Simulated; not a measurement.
Here is a crystal structure:

```
CELL_PARAMETERS angstrom
4.05000 0.00000 0.00000
0.00000 4.05000 0.00000
0.00000 0.00000 9.90500
ATOMIC_POSITIONS crystal
Y 0.00000 0.00000 0.00000
Si 0.00000 0.00000 0.37500
Si 0.50000 0.50000 0.12500
Ir 0.00000 0.50000 0.25000
Ir 0.50000 0.00000 0.25000
Y 0.50000 0.50000 0.50000
Si 0.50000 0.50000 0.87500
Si 0.00000 0.00000 0.62500
Ir 0.50000 0.00000 0.75000
Ir 0.00000 0.50000 0.75000
```

Summarise the structure in words.

The structure is one of YSi$_{2}$Ir$_{2}$. Space group: I4/mmm (No. 139). Lattice: body-centred tetragonal. It adopts the structure known as ThCr₂Si₂ type. The cell has 10 atoms, namely 2 Y, 4 Si, 4 Ir. Y is coordinated by ten Si and eight Ir (3.12 to 3.71 Å to Si, 3.20 Å to Ir). Si is linked to five Y, four Ir and one Si (3.12 to 3.71 Å to Y, 2.37 Å to Ir, 2.48 Å to Si). Some metal-metal contacts may not be counted. The bonds build a three-dimensional framework.

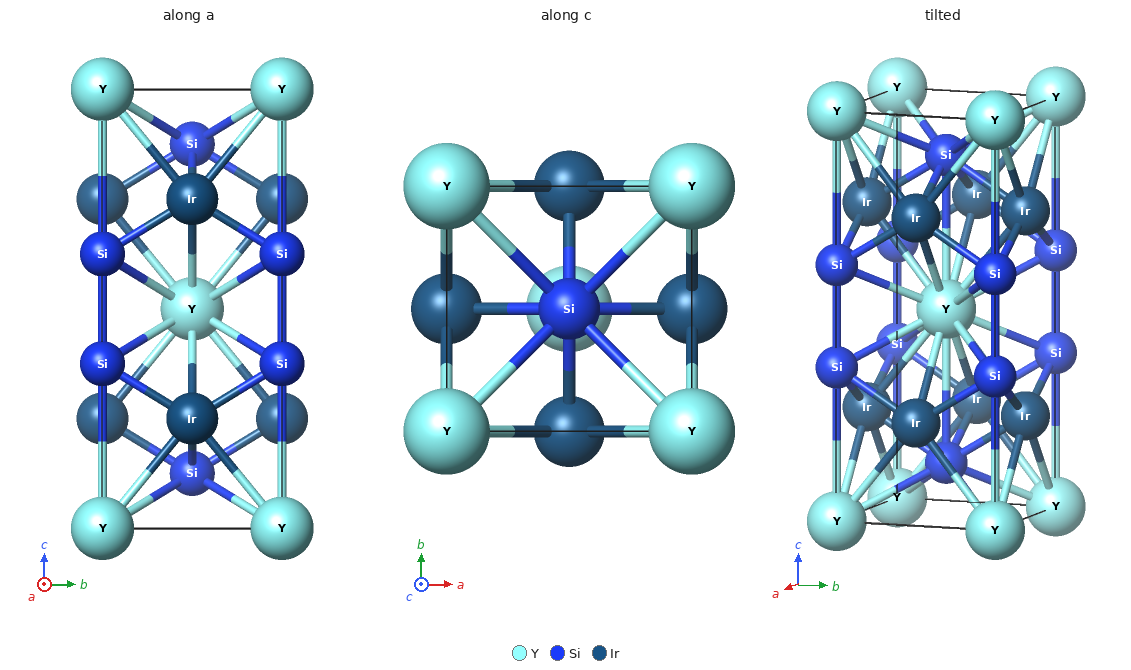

Ball-and-stick drawing of the structure, looking along the a axis, along the c axis and slightly off an axis. The box is the conventional unit cell; atoms on or close to its faces, edges and corners are drawn wherever they repeat.

The cell started as a structure as deposited in the Crystallography Open Database. Earlier steps of the study may have refined or changed the cell and positions. The program was used for an electronic-structure calculation on it.

At this level of theory the cell isn't at rest (forces up to 0.7 eV/Å), so its distances can differ from those at equilibrium, the more so the softer the solid.

Timing: a run of the r2SCAN single point behind this (5 atoms in its input) took 32 s of wall time on 2 threads of Arm Neoverse V2, with a peak memory of 1 GiB. Launch command: `dft run input.yaml --threads 2 --pin off --max-ram 5120MiB --backend cpu --events-out ev --progress --plain --runs-dir out`. The host was shared, so the time is rough. The program was a development build.
